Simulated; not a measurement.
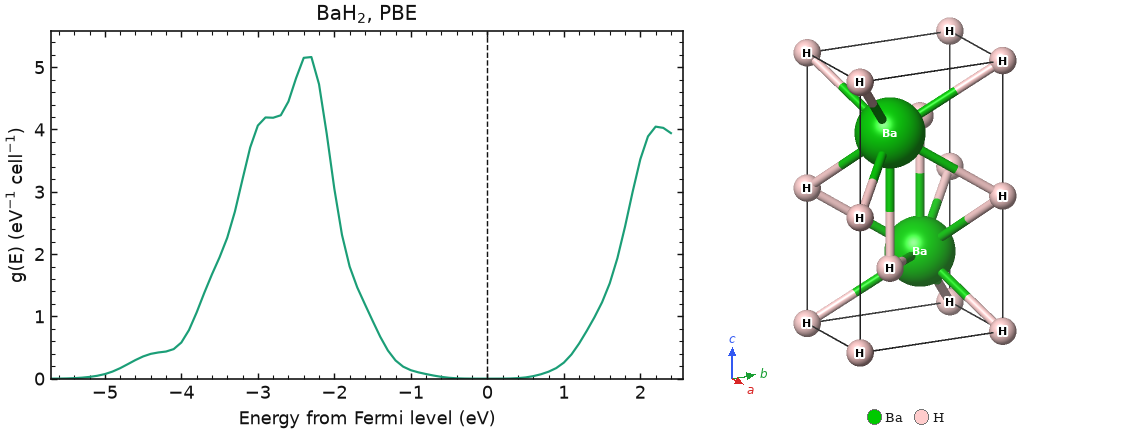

Describe the figure.

Density of states of BaH2, space group P6_3/mmc, 6 atoms in the cell, relaxed with r2SCAN (a = 4.437 Å, c = 6.003 Å (hexagonal axes)), beside the structure. PBE, built-in PAW set, no spin polarisation, no spin-orbit coupling, 6×6×4 k mesh, 420 eV cutoff. Energies are counted from the Fermi level. The DOS curve is built from the levels of the k mesh with Gaussians 0.55 eV wide, which also blur the band edges; ripples of that width can come from the mesh.

There is a gap; over the k points computed it is 1.80 eV (indirect; the smallest direct gap on the k mesh is 2.83 eV). Within the window shown, the tallest peak of the filled states lies 1.4 eV under the valence-band top, at about 5.2 states per eV and cell.

Spin-orbit coupling is left out, which matters for Ba. LDA, GGA and most meta-GGA functionals understate gaps. The usual form of BaH2 is orthorhombic (cotunnite).

Cost: the PBE band structure behind this (6 atoms in its input) needed 9.1 s of wall time on 4 threads of Intel Xeon at 2.5 GHz (Skylake/Cascade Lake). The host was shared, and the program was a development build.
